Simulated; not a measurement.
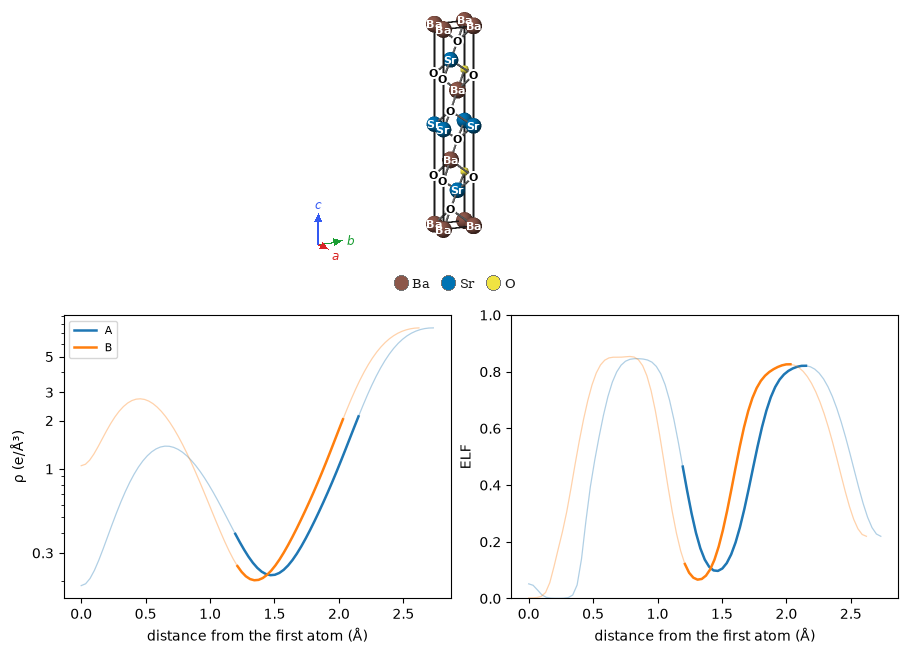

BaSrO$_{2}$. Valence charge density (pseudo) and electron localisation function along straight lines between neighbouring atoms. Thin, pale parts lie inside the atomic spheres. The structure is drawn too.

Space group R-3m; a cell that goes back to a database of computed crystals (as listed there, or changed since), not necessarily the ambient phase; started from the database structure prototype, which need not be the ambient phase.

Method: DFT, r2SCAN, plane waves, PAW.

The density is the valence pseudo-density of a PAW calculation; it isn't the true density close to the nuclei.

Input file:

```
crystal:
  lattice:
    - [1.8879106828, 1.089985741, 6.2066974579]
    - [-1.8879106828, 1.089985741, 6.2066974579]
    - [0.0, -2.1799714819, 6.2066974579]
  atoms:
    - { symbol: Ba, position: [0.0, 0.0, 0.0] }
    - { symbol: Sr, position: [0.5, 0.5, 0.5] }
    - { symbol: O, position: [0.7551836305, 0.7551836305, 0.7551836305] }
    - { symbol: O, position: [0.2448163695, 0.2448163695, 0.2448163695] }
kpoints:
  mp_grid: { grid: [8, 8, 8] }
  band_path:
    path:
      - [0.0, 0.0, 0.0]
      - [0.5, 0.5, 0.5]
      - [0.812773044, 0.187226956, 0.5]
      - [0.5, -0.187226956, 0.187226956]
      - [0.5, 0.0, 0.0]
      - [0.343613478, -0.343613478, 0.0]
      - [0.656386522, 0.0, 0.343613478]
      - [0.5, 0.0, 0.5]
      - [0.0, 0.5, 0.5]
    npoints: 1
hamiltonian:
  xc: r2scan
scf:
  occupations: { method: fixed }
  n_extra_bands: 5
output:
  forces: true
  stress: true
  eigenvalues: true
  write_density: true
  write_potential: true
  elf: true
  volumetric_format: npy
```

Launched as:

```sh
dft run input.yaml --threads 4 --pin off --max-ram 4608MiB --backend cpu --events-out ev --progress --plain --runs-dir out
```

Below, planes, directions and counts refer to the conventional cell (a = 3.78 Å, b = 3.78 Å, c = 18.62 Å, α = 90.00°, β = 90.00°, γ = 120.00°).

Q: Which curve belongs to which contact (Ba–O and Sr–O)? The first atom named is at distance zero.

A: Curve A: Ba–O (2.73 Å): the density is about 0.24 e/Å³ at the midpoint; the ELF is about 0.15 at the midpoint: a largely ionic contact. Curve B: Sr–O (2.62 Å): the density is about 0.21 e/Å³ at the midpoint; the ELF is about 0.05 at the midpoint: an ionic contact with no shared pair.

Time and hardware: the r2SCAN single point behind this (4 atoms in its input) took 6.6 s of wall time on 4 threads of Intel Xeon at 2.7 GHz, with a peak memory of 0.66 GiB. The host was shared, so the time is rough. The program was a development build.
